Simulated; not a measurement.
System: TiAl₃, space group Pmm2 (No. 25).

Structure:
```
Ti Al
1.0
     2.83968    0.00000    0.00000
     0.00000    4.68126    0.00000
     0.00000    0.00000    4.90074
Ti Al
1 3
Direct
  0.00000 0.50000 0.16592
  0.00000 0.00000 0.83590
  0.50000 0.00000 0.33091
  0.50000 0.50000 0.66727
```

Method: plane-wave DFT, no spin polarisation; energies at scaled volumes of the given cell, shape and fractions fixed, counted from the fit's minimum, third-order Birch-Murnaghan fit. Level: r2SCAN.

```csv
setting,value
k mesh,9×6×6
occupations,Fermi–Dirac
smearing width,0.05 eV
potentials,built-in PAW
wave cutoff,500 eV
density cutoff,2000 eV
```

Describe the result: the energy and pressure against volume. The volume takes the values 15.31, 15.64, 15.96, 16.29, 16.61, 16.94, 17.26 Å³/atom.

A third-order Birch–Murnaghan fit gives V0 = 15.96 Å³/atom, B0 = 109 GPa and B′ = 4.1. The energy is 9.59 meV/atom at volume 15.31 Å³/atom and 31.77 meV/atom at 17.26 Å³/atom; the lowest computed point is at volume 15.96 Å³/atom (0.00 meV/atom). The pressure falls from 4.91 GPa at volume 15.31 Å³/atom to −7.29 GPa at 17.26 Å³/atom, and changes sign near 15.96 Å³/atom.

```json
{"volume (Å³/atom)": "15.31", "energy (meV/atom)": "9.59", "pressure (GPa)": "4.91"}
{"volume (Å³/atom)": "15.64", "energy (meV/atom)": "2.29", "pressure (GPa)": "2.32"}
{"volume (Å³/atom)": "15.96", "energy (meV/atom)": "0.00", "pressure (GPa)": "-0.02"}
{"volume (Å³/atom)": "16.29", "energy (meV/atom)": "2.22", "pressure (GPa)": "-2.13"}
{"volume (Å³/atom)": "16.61", "energy (meV/atom)": "8.52", "pressure (GPa)": "-4.03"}
{"volume (Å³/atom)": "16.94", "energy (meV/atom)": "18.49", "pressure (GPa)": "-5.75"}
{"volume (Å³/atom)": "17.26", "energy (meV/atom)": "31.77", "pressure (GPa)": "-7.29"}
```

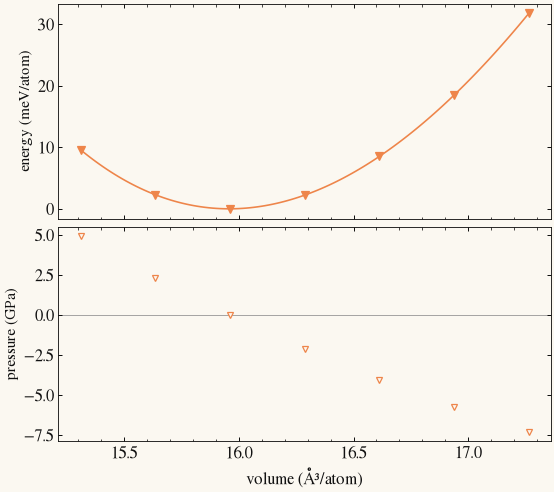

Caveats: the atomic fractions, and in a volume scan the shape, are frozen while scaling, which makes layered, chain and framework solids too stiff.

A run of the r2SCAN equation of state behind this (4 atoms in its input) took 84 s of wall time on 2 threads of Arm Neoverse V1. The host was shared with other jobs. The program was a development build.
